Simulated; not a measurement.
**WO₃: a changed input and its effect**

System: WO₃ (12 atoms in the cell).
Method of run A: DFT PBE, scalar-relativistic, plane waves, PAW, PAW set soft_1, no spin polarisation.

The structure derives from an entry of the Crystallography Open Database. Text and figures count atoms from 1; the logs count them from 0 in places.

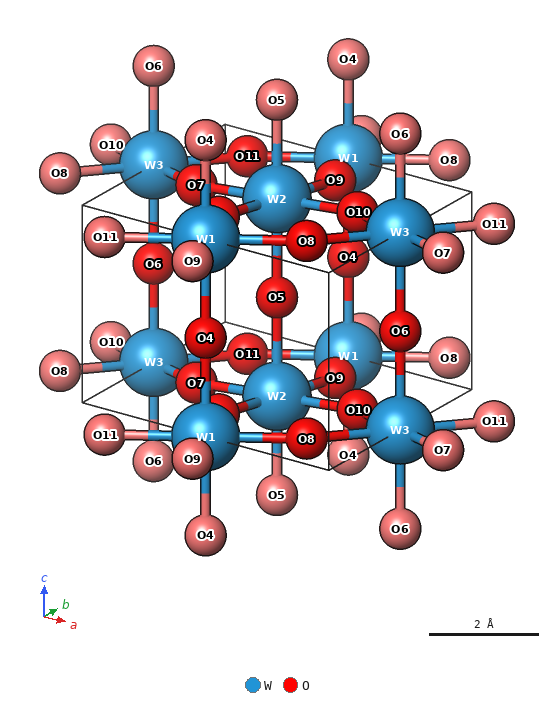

**Figure 1.** The input geometry (ball-and-stick view of the cell of the calculation, seen slightly off an axis; neighbours outside the cell are drawn fainter; atoms are numbered from 1 in the order of the input). An atom can appear more than once, as a periodic image. Near neighbours in the periodic cell (some may lie outside the picture): W has 6 O at 1.87 Å; O has 2 W at 1.87 Å.

### Input file, run A
```yaml
crystal:
  lattice:
    - [7.255991326, 0.0, 0.0]
    - [-3.627995663, 6.283872818, 0.0]
    - [0.0, 0.0, 3.7304554172]
  atoms:
    - { symbol: W, position: [0.5, 0.0, 0.0] }
    - { symbol: W, position: [0.5, 0.5, 0.0] }
    - { symbol: W, position: [0.0, 0.5, 0.0] }
    - { symbol: O, position: [0.5, 0.0, 0.5] }
    - { symbol: O, position: [0.5, 0.5, 0.5] }
    - { symbol: O, position: [1.0, 0.5, 0.5] }
    - { symbol: O, position: [0.2145052471, 0.4290104941, 0.0] }
    - { symbol: O, position: [0.7854947529, 0.2145052471, 0.0] }
    - { symbol: O, position: [0.5709895059, 0.7854947529, 0.0] }
    - { symbol: O, position: [0.7854947529, 0.5709895059, 0.0] }
    - { symbol: O, position: [0.2145052471, 0.7854947529, 0.0] }
    - { symbol: O, position: [0.4290104941, 0.2145052471, 0.0] }
basis:
  ecutwfc: 520.0
kpoints:
  mp_grid: { grid: [6, 6, 8] }
hamiltonian:
  xc: pbe
  pseudopotentials: { kind: paw, paw: { folder: soft_1 } }
scf:
  occupations: { method: gaussian, width: 0.05 }
output:
  forces: true
  stress: true
  eigenvalues: true
```

Command:
```bash
dft run input.yaml --threads 4 --pin off --max-ram 8192MiB --backend cpu --events-out ev --progress --plain --runs-dir out
```

Hardware: 4 threads of Arm Neoverse V1, 24 GiB of memory available, shared host.

### Output, shortened to warnings, some set-up lines, iterations and results (run A)
```
Basis set: ecut = 520 eV, 4591 PW (Γ), exchange–correlation on 108×108×60 points (8 copies of the dense FFT grid, shifted against one another)
Symmetry: 24 space group operations
k-points: 35 of 288
Initial density: superposition of atomic densities (chi_scale 0.1, normalization cell, long waves kept (reshape's long-wave potential 0.06 eV rms))
[...]
SCF iter   1: F=—  HF=-36273.857422 eV  |F-HF|=—  |Δ(HF+E_count)|=         —  Δρ=1.34e-1  dr2=2.85e1  ethr=3.10e-3  ⟨swp⟩=5.8  Hψ=7441  notcnv=0  defer=4
SCF iter   2: F=—  HF=-36267.919009 eV  |F-HF|=—  |Δ(HF+E_count)|=    5.94e0  Δρ=5.29e-2  dr2=2.80e0  ethr=3.10e-3  ⟨swp⟩=3.6  Hψ=5573  notcnv=0  defer=105
SCF iter   3: F=—  HF=-36267.459923 eV  |F-HF|=—  |Δ(HF+E_count)|=   4.59e-1  Δρ=2.26e-2  dr2=5.59e-1  ethr=2.91e-3  ⟨swp⟩=2.1  Hψ=3456  notcnv=0  defer=99
SCF iter   4: F=—  HF=-36267.415432 eV  |F-HF|=—  |Δ(HF+E_count)|=   4.45e-2  Δρ=4.64e-3  dr2=6.14e-2  ethr=5.82e-4  ⟨swp⟩=2.0  Hψ=3052  notcnv=0  defer=110
SCF iter   5: F=—  HF=-36267.411499 eV  |F-HF|=—  |Δ(HF+E_count)|=   3.93e-3  Δρ=2.24e-3  dr2=1.37e-2  ethr=6.40e-5  ⟨swp⟩=2.0  Hψ=3029  notcnv=0  defer=110
SCF iter   6: F=—  HF=-36267.413969 eV  |F-HF|=—  |Δ(HF+E_count)|=   2.47e-3  Δρ=2.13e-3  dr2=7.55e-3  ethr=1.42e-5  ⟨swp⟩=2.0  Hψ=3289  notcnv=0  defer=110
SCF iter   7: F=—  HF=-36267.413567 eV  |F-HF|=—  |Δ(HF+E_count)|=   4.03e-4  Δρ=4.98e-4  dr2=6.24e-4  ethr=7.87e-6  ⟨swp⟩=2.0  Hψ=2992  notcnv=0  defer=110
SCF iter   8: F=—  HF=-36267.413684 eV  |F-HF|=—  |Δ(HF+E_count)|=   1.18e-4  Δρ=2.13e-4  dr2=1.14e-4  ethr=6.50e-7  ⟨swp⟩=2.2  Hψ=3333  notcnv=0  defer=110
SCF iter   9: F=—  HF=-36267.413630 eV  |F-HF|=—  |Δ(HF+E_count)|=   5.47e-5  Δρ=4.76e-5  dr2=6.22e-6  ethr=1.19e-7  ⟨swp⟩=2.0  Hψ=2580  notcnv=0  defer=110
SCF iter  10: F=—  HF=-36267.413830 eV  |F-HF|=—  |Δ(HF+E_count)|=   2.00e-4  Δρ=7.42e-6  dr2=8.40e-8  ethr=1.04e-10  ⟨swp⟩=9.9  Hψ=11087  notcnv=0
SCF iter  11: F=-36267.413830 eV  HF=-36267.413830 eV  |F-HF|=1.65e-8  |Δ(HF+E_count)|=   5.31e-8  Δρ=2.66e-6  dr2=1.24e-8  ethr=8.75e-11  ⟨swp⟩=2.4  Hψ=6979  notcnv=0
SCF 1 converged in 11 iterations: F = -36267.413830 eV  dr2 = 1.24e-8
SCF converged after 11 iterations
Free energy (F): -36267.413830 eV
Harris-Foulkes:  -36267.413830 eV  (|F-HF|=1.65e-8)
Internal energy: -36267.413830 eV  (E = F + TS)
E sigma→0 (E₀):  -36267.413830 eV
Fermi energy:    5.948421 eV
--- Per-component energies (eV) ---
  E_band       = -1105.129330
  E_kinetic    = 2777.692423
  E_local      = -9921.359773  (includes V_loc(G=0)·N_el)
  E_nonlocal   = 400.250923
  E_hartree    = 4013.496064
  E_xc         = -1441.246562
  E_vxc        = -1507.366301  (∫ρ·V_xc dr)
  E_paw        = -27201.447085  (= ΣΔE_a)
  E_vpaw       = -881.338759  (= ΣTr[D̂ρ^β])
  E_aug_tail   = 0.001964  (compensation charges beyond the density's cutoff)
  E_ewald      = -4894.801784
  E_smearing   = -0.000000  (= −TS)
  E_closure    = 0.000000  (closes the sum)
  Σ components = -36267.413830   (vs F -36267.413830, Δ=0.00e0)
--- Forces (eV/Å), atoms counted from 1 ---
  atom   1  W      0.00000000     0.00000000    -0.00000000
  atom   2  W      0.00000000    -0.00000000    -0.00000000
  atom   3  W     -0.00000000    -0.00000000     0.00000000
  atom   4  O     -0.00000000    -0.00000000    -0.00000000
  atom   5  O     -0.00000000    -0.00000000    -0.00000000
  atom   6  O     -0.00000000     0.00000000    -0.00000000
  atom   7  O      0.00000000    -0.78288079     0.00000000
  atom   8  O      0.67799465    -0.39144039     0.00000000
  atom   9  O      0.67799465     0.39144039    -0.00000000
  atom  10  O      0.00000000     0.78288079    -0.00000000
  atom  11  O     -0.67799465     0.39144039     0.00000000
  atom  12  O     -0.67799465    -0.39144039     0.00000000
  max |Σ_I F_I| component: 5.55e-17 eV/Å
--- Stress (GPa, compression-positive) ---
       18.878312       0.000000       0.000000
       -0.000000      18.878312       0.000000
        0.000000       0.000000      19.221153
  P = ⅓ Tr σ = 18.9926 GPa (189.926 kbar)
```

For run B the input was changed thus:
```diff
-    - [7.255991326, 0.0, 0.0]
-    - [-3.627995663, 6.283872818, 0.0]
-    - [0.0, 0.0, 3.7304554172]
+    - [7.6280934453, 0.0, 0.0]
+    - [-3.8140467227, 6.6061227061, 0.0]
+    - [0.0, 0.0, 3.9217608232]
```

Predict how the results change.

With the same functional and potentials, run B lies 9.9 meV per atom lower. The gap on the mesh goes from 0.79 to 0.56 eV. The pressure goes from 18.99 to −13.21 GPa. The largest force goes from 0.783 to 0.592 eV/Å. The volume per atom goes from 14.17 to 16.47 Å³. The SCF takes 9 iterations against 11. The plane waves at Γ go from 4591 to 5325.

### Output, shortened to warnings, some set-up lines, iterations and results (run B)
```
Basis set: ecut = 520 eV, 5325 PW (Γ), exchange–correlation on 120×120×60 points (8 copies of the dense FFT grid, shifted against one another)
Symmetry: 24 space group operations
k-points: 35 of 288
Initial density: superposition of atomic densities (chi_scale 0.1, normalization cell, long waves kept (reshape's long-wave potential 0.07 eV rms))
[...]
SCF iter   1: F=—  HF=-36273.311403 eV  |F-HF|=—  |Δ(HF+E_count)|=         —  Δρ=1.17e-1  dr2=2.96e1  ethr=3.10e-3  ⟨swp⟩=5.7  Hψ=7351  notcnv=0  defer=2
SCF iter   2: F=—  HF=-36268.521543 eV  |F-HF|=—  |Δ(HF+E_count)|=    4.79e0  Δρ=6.72e-2  dr2=6.43e0  ethr=3.10e-3  ⟨swp⟩=3.3  Hψ=5462  notcnv=0  defer=117
SCF iter   3: F=—  HF=-36267.668277 eV  |F-HF|=—  |Δ(HF+E_count)|=   8.53e-1  Δρ=1.85e-2  dr2=8.85e-1  ethr=3.10e-3  ⟨swp⟩=2.1  Hψ=3678  notcnv=0  defer=105
SCF iter   4: F=—  HF=-36267.548321 eV  |F-HF|=—  |Δ(HF+E_count)|=   1.20e-1  Δρ=3.72e-3  dr2=4.68e-2  ethr=9.22e-4  ⟨swp⟩=2.0  Hψ=3278  notcnv=0  defer=13
SCF iter   5: F=—  HF=-36267.534445 eV  |F-HF|=—  |Δ(HF+E_count)|=   1.39e-2  Δρ=1.36e-3  dr2=6.86e-3  ethr=4.88e-5  ⟨swp⟩=2.0  Hψ=3089  notcnv=0  defer=17
SCF iter   6: F=—  HF=-36267.532821 eV  |F-HF|=—  |Δ(HF+E_count)|=   1.62e-3  Δρ=2.46e-4  dr2=1.08e-4  ethr=7.15e-6  ⟨swp⟩=2.8  Hψ=3974  notcnv=0  defer=17
SCF iter   7: F=—  HF=-36267.532801 eV  |F-HF|=—  |Δ(HF+E_count)|=   1.96e-5  Δρ=9.22e-5  dr2=2.19e-5  ethr=1.13e-7  ⟨swp⟩=2.0  Hψ=2969  notcnv=0  defer=17
SCF iter   8: F=—  HF=-36267.532377 eV  |F-HF|=—  |Δ(HF+E_count)|=   4.24e-4  Δρ=2.41e-5  dr2=9.75e-7  ethr=2.28e-8  ⟨swp⟩=2.1  Hψ=3108  notcnv=0  defer=17
SCF iter   9: F=-36267.532377 eV  HF=-36267.532377 eV  |F-HF|=1.64e-9  |Δ(HF+E_count)|=   5.64e-8  Δρ=4.04e-6  dr2=1.15e-8  ethr=1.04e-10  ⟨swp⟩=6.6  Hψ=8523  notcnv=0
SCF 1 converged in 9 iterations: F = -36267.532377 eV  dr2 = 1.15e-8
SCF converged after 9 iterations
Free energy (F): -36267.532377 eV
Harris-Foulkes:  -36267.532377 eV  (|F-HF|=1.64e-9)
Internal energy: -36267.532377 eV  (E = F + TS)
E sigma→0 (E₀):  -36267.532377 eV
Fermi energy:    4.040993 eV
--- Per-component energies (eV) ---
  E_band       = -1260.129899
  E_kinetic    = 2724.482256
  E_local      = -10201.494613  (includes V_loc(G=0)·N_el)
  E_nonlocal   = 394.350399
  E_hartree    = 4089.839980
  E_xc         = -1427.620179
  E_vxc        = -1489.416361  (∫ρ·V_xc dr)
  E_paw        = -27191.061432  (= ΣΔE_a)
  E_vpaw       = -867.729140  (= ΣTr[D̂ρ^β])
  E_aug_tail   = 0.002178  (compensation charges beyond the density's cutoff)
  E_ewald      = -4656.030965
  E_smearing   = -0.000000  (= −TS)
  E_closure    = -0.000000  (closes the sum)
  Σ components = -36267.532377   (vs F -36267.532377, Δ=0.00e0)
--- Forces (eV/Å), atoms counted from 1 ---
  atom   1  W      0.00000000    -0.00000000     0.00000000
  atom   2  W     -0.00000000    -0.00000000     0.00000000
  atom   3  W     -0.00000000    -0.00000000     0.00000000
  atom   4  O      0.00000000     0.00000000     0.00000000
  atom   5  O      0.00000000    -0.00000000     0.00000000
  atom   6  O      0.00000000     0.00000000     0.00000000
  atom   7  O     -0.00000000     0.59215722     0.00000000
  atom   8  O     -0.51282319     0.29607861     0.00000000
  atom   9  O     -0.51282319    -0.29607861    -0.00000000
  atom  10  O      0.00000000    -0.59215722    -0.00000000
  atom  11  O      0.51282319    -0.29607861     0.00000000
  atom  12  O      0.51282319     0.29607861     0.00000000
  max |Σ_I F_I| component: 4.44e-16 eV/Å
--- Stress (GPa, compression-positive) ---
      -13.136910       0.000000       0.000000
        0.000000     -13.136910       0.000000
        0.000000       0.000000     -13.370014
  P = ⅓ Tr σ = -13.2146 GPa (-132.146 kbar)
```

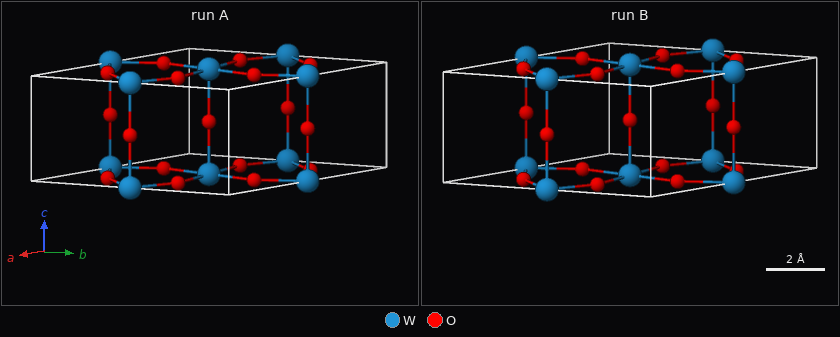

**Figure 2.** The two input geometries at one scale (ball-and-stick view of the cell of the calculation, seen at an oblique angle). The atoms keep their places relative to the cell (all moves are under 0.005 Å). The drawn cell changes as follows: a = b 7.256 → 7.628 Å (+5.1 %), c 3.730 → 3.922 Å (+5.1 %); the volume changes by +16.2 %. Among the contacts that change: O–W 1.868 → 1.964 Å.

### The two runs side by side

| quantity | run A | run B |
| --- | --- | --- |
| outcome | converged | converged |
| free energy per atom (eV) | −3022.2845 | −3022.2944 |
| gap on the mesh (eV) | 0.79 | 0.56 |
| pressure (GPa) | 18.99 | −13.21 |
| volume per atom (Å³) | 14.17 | 16.47 |
| largest force (eV/Å) | 0.783 | 0.592 |
| SCF iterations | 11 | 9 |
| irreducible k-points | 35 | 35 |
| plane waves at Γ | 4591 | 5325 |
| wall time (shared host) | 11 s | 11 s |

For both runs: Spin–orbit coupling is left out, which matters for W. For run A: The cell is under a pressure of 19.0 GPa at this level, so it is not at its equilibrium volume. For run B: The cell is under a tension of 13.2 GPa at this level, so it is not at its equilibrium volume.
